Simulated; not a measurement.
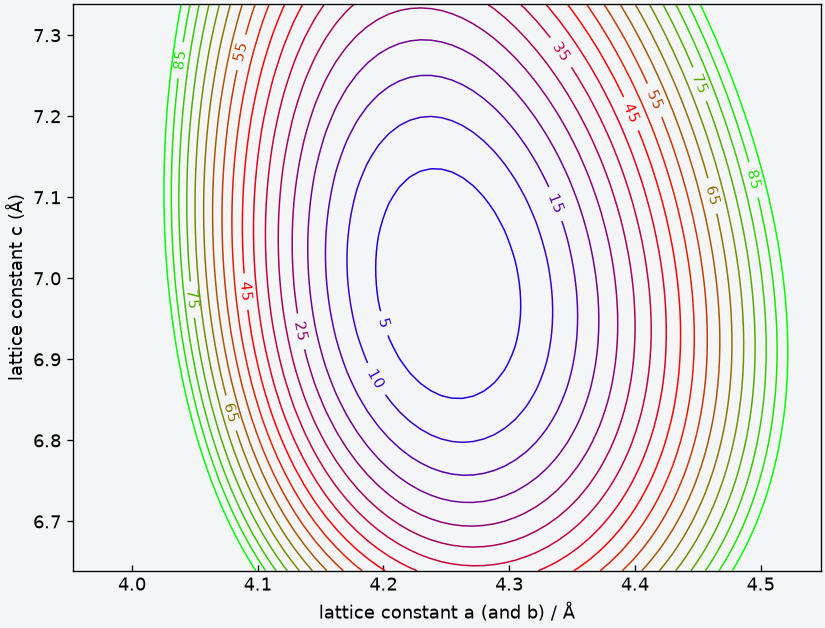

Energy landscape of InAs (P6_3mc, No. 186; 4 atoms in the cell). The energy is mapped over the lattice constants a and c of the conventional cell. Coordinates scanned: (1) lattice constant a (and b); (2) lattice constant c. Nothing is relaxed (fractional coordinates fixed). The grid has 7 × 7 points. All energies are given in meV/atom relative to the lowest grid point. 7 points of the grid have a gap on the k-mesh. The calculation used DFT LDA, scalar-relativistic, plane waves, PAW. Settings: cutoff 420 eV, k-mesh 12×12×6 in the order of the run's cell vectors, gaussian smearing 0.15 eV, no spin polarisation.

The picture shows contour lines labelled in meV/atom (none above 90). Between grid points the surface is interpolated. 

### Describe this landscape.

The lowest grid point is at lattice constant a (and b) = 4.250 Å, lattice constant c = 6.988 Å. It is the only kind of minimum in the scanned range. The highest grid point, lattice constant a (and b) = 3.953 Å, lattice constant c = 6.639 Å, lies 240 meV/atom above the lowest. Round the minimum the valley is somewhat tilted: raising lattice constant a (and b) shifts the best value of lattice constant c downwards (coupling k₁₂/√(k₁₁k₂₂) about 0.2).

The values on the grid:

```tsv
lattice constant c ↓, lattice constant a (and b) →	3.953	4.052	4.151	4.250	4.350	4.449	4.548
7.338	172	81	35	26	46	88	148
7.221	167	72	24	12	30	71	130
7.105	167	69	17	3	19	59	116
6.988	173	71	16	0	14	52	108
6.872	187	80	23	4	16	52	106
6.755	208	98	37	16	25	59	112
6.639	240	126	62	37	45	77	128
```

The input of one point:

```yaml
crystal:
  lattice:
    - [4.2503849779, 0.0, 0.0]
    - [-2.125192489, 3.6809413667, 0.0]
    - [0.0, 0.0, 6.9884576914]
  atoms:
    - { symbol: In, position: [0.6666666667, 0.3333333333, 0.5005961501] }
    - { symbol: In, position: [0.3333333333, 0.6666666667, 0.0005961501] }
    - { symbol: As, position: [0.6666666667, 0.3333333333, 0.8749038499] }
    - { symbol: As, position: [0.3333333333, 0.6666666667, 0.3749038499] }
basis:
  ecutwfc: 420
kpoints:
  mp_grid: { grid: [12, 12, 6] }
hamiltonian:
  xc: lda
  pseudopotentials: { kind: paw, paw: { folder: soft_1 } }
scf:
  occupations: { method: gaussian, width: 0.15 }
output:
  forces: true
  stress: true
  eigenvalues: true
  write_density: true
  write_potential: true
  elf: true
  volumetric_format: npy
```

The whole map (49 points run) took 13 min on 2 threads of Arm Neoverse V1 (shared host).
